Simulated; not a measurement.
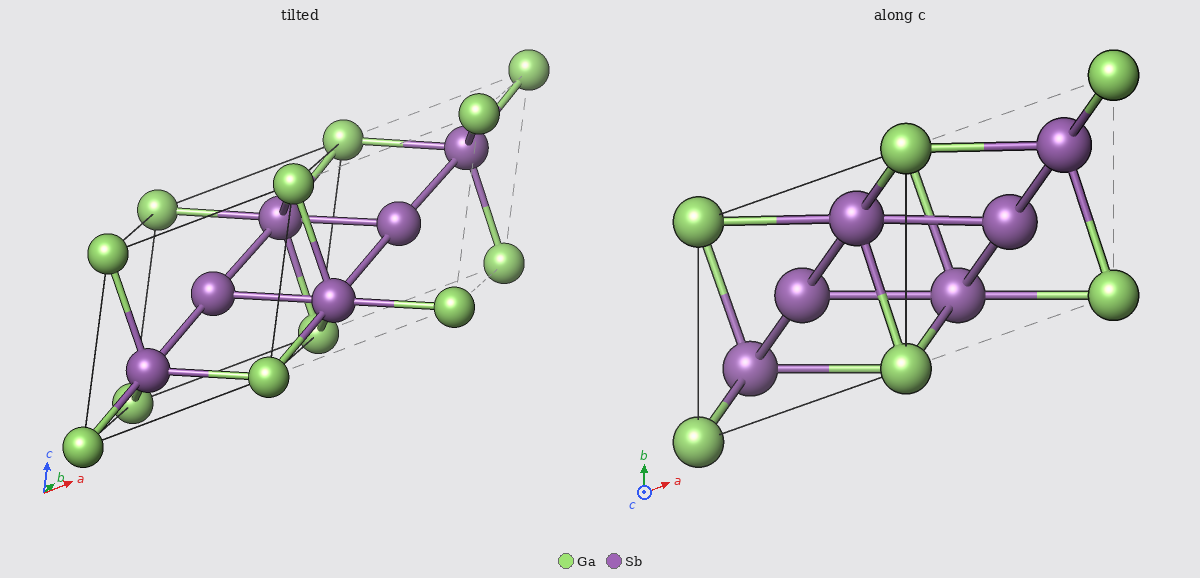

An orthographic ball-and-stick view of the structure, slightly off an axis and along the c axis. The structure is repeated 2×1×1 times; solid lines mark one simulation cell.

The input file of the run:
```yaml
crystal:
  lattice:
    - [0.0, 3.730595, 3.730595]
    - [3.730595, 0.0, 3.730595]
    - [3.730595, 3.730595, 0.0]
  atoms:
    - { symbol: Ga, position: [0.0, 0.0, 0.0] }
    - { symbol: Sb, position: [0.25, 0.25, 0.25] }
    - { symbol: Sb, position: [0.762062419, 0.762062419, 0.737937581] }
    - { symbol: Sb, position: [0.5, 0.5, 0.5] }
basis:
  ecutwfc: 420
kpoints:
  mp_grid: { grid: [8, 8, 8] }
hamiltonian:
  xc: pbe
scf:
  occupations: { method: gaussian, width: 0.1 }
output:
  forces: true
  stress: true
  eigenvalues: true
```
Run as:
```sh
dft run input.yaml --threads 1 --pin off --max-ram 1331MiB --backend cpu --events-out ev --progress --plain --runs-dir out
```

Setup: DFT PBE, scalar-relativistic, plane waves, PAW; cutoff 420 eV, k-point mesh 8×8×8, Gaussian smearing of 0.1 eV, no spin polarisation.

Question: What is the electronic character?

Answer: No gap: in this calculation bands cross the Fermi level.

Question: Would the cell expand or shrink if it could?

Answer: The computed pressure is -0.8 GPa (stretched: it would shrink).

The initial geometry was a structure listed in the Materials Project. The cell was then strained or its atoms displaced on purpose. The program was used for an electronic-structure calculation on it.

The PBE single point behind this (4 atoms in its input) needed 43 s on one thread (processor not recorded). The program was a development build.
